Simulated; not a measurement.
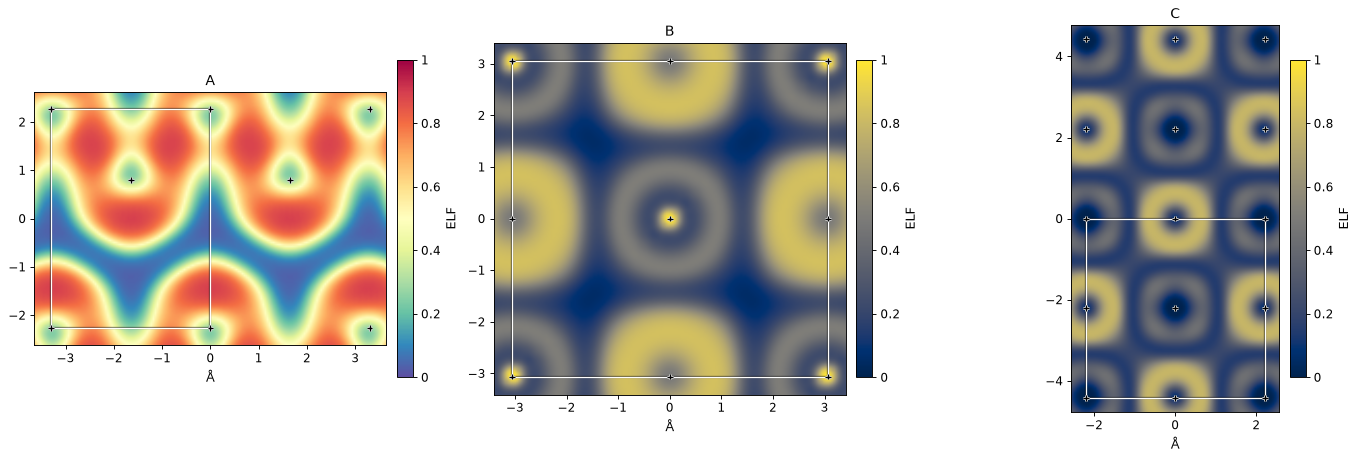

The ELF of 3 systems, each on a plane through atoms (crosses mark nuclei in the plane).

Method: Kohn-Sham DFT of a periodic cell, PBEsol, all-electron PAW datasets made for the crystal.

System 1: PbSe, the (010) plane of the conventional cell. Space group Fm-3m.

```yaml
crystal:
  lattice:
    - [6.12130, 0.00000, 0.00000]
    - [0.00000, 6.12130, 0.00000]
    - [0.00000, 0.00000, 6.12130]
  atoms:
    - { symbol: Pb, position: [0.00000, 0.00000, 0.00000] }
    - { symbol: Pb, position: [0.50000, 0.50000, 0.00000] }
    - { symbol: Pb, position: [0.50000, 0.00000, 0.50000] }
    - { symbol: Pb, position: [0.00000, 0.50000, 0.50000] }
    - { symbol: Se, position: [0.50000, 0.00000, 0.00000] }
    - { symbol: Se, position: [0.00000, 0.50000, 0.00000] }
    - { symbol: Se, position: [0.00000, 0.00000, 0.50000] }
    - { symbol: Se, position: [0.50000, 0.50000, 0.50000] }
```

System 2: P, the (010) plane of the conventional cell. Space group Cmce; a cell that goes back to a database of computed crystals (as listed there, or changed since), not necessarily the ambient phase.

```
CELL_PARAMETERS angstrom
3.29549 0.00000 0.00000
0.00000 10.93008 0.00000
0.00000 0.00000 4.54364
ATOMIC_POSITIONS crystal
P 0.00000 0.09586 0.58882
P 0.50000 0.59586 0.58882
P 0.00000 0.90414 0.41118
P 0.50000 0.40414 0.41118
P 0.00000 0.40414 0.08882
P 0.50000 0.90414 0.08882
P 0.00000 0.59586 0.91118
P 0.50000 0.09586 0.91118
```

System 3: TaN, the (100) plane of the conventional cell. Space group Fm-3m; a cell that goes back to a database of computed crystals (as listed there, or changed since), not necessarily the ambient phase; computed pressure about −11 GPa in this cell.

```
Ta N
1.0
     4.42265    0.00000    0.00000
     0.00000    4.42265    0.00000
     0.00000    0.00000    4.42265
Ta N
4 4
Direct
  0.50000 0.00000 0.00000
  0.00000 0.50000 0.00000
  0.00000 0.00000 0.50000
  0.50000 0.50000 0.50000
  0.00000 0.00000 0.00000
  0.50000 0.50000 0.00000
  0.50000 0.00000 0.50000
  0.00000 0.50000 0.50000
```

**Match each panel to its system.**

Panel A is system 2, P: the plane holds P. P–P (2.20 Å): the ELF peaks at about 0.90 between the atoms, as expected for localised, covalent bonding. Panel B is system 1, PbSe: the plane holds Pb and Se. Pb–Se (3.06 Å): the ELF is about 0.30 at the midpoint. Panel C is system 3, TaN: the plane holds Ta and N. Ta–N (2.21 Å): the ELF peaks at about 0.80 in the valence shell of N, 0.6 Å from its nucleus, and is about 0.15 at the midpoint; no localised pair shows between them.

Cost: 3 timed runs behind this (inputs of 2 to 4 atoms) needed 1.8 to 22 s of wall time each, on 1 to 2 threads of various Arm Neoverse and Intel Xeon processors. Of these: PBEsol single point (2 atoms), 1.8 s on 2 threads; PBEsol band structure (4 atoms), 22 s on 2 threads. Launch command of the longest: `dft run input.yaml --threads 2 --pin off --max-ram 8192MiB --backend cpu --events-out ev --progress --plain --runs-dir out`. The times give a sense of scale, and aren't a controlled comparison. The hosts were shared, so the times are rough. The program was a development build.
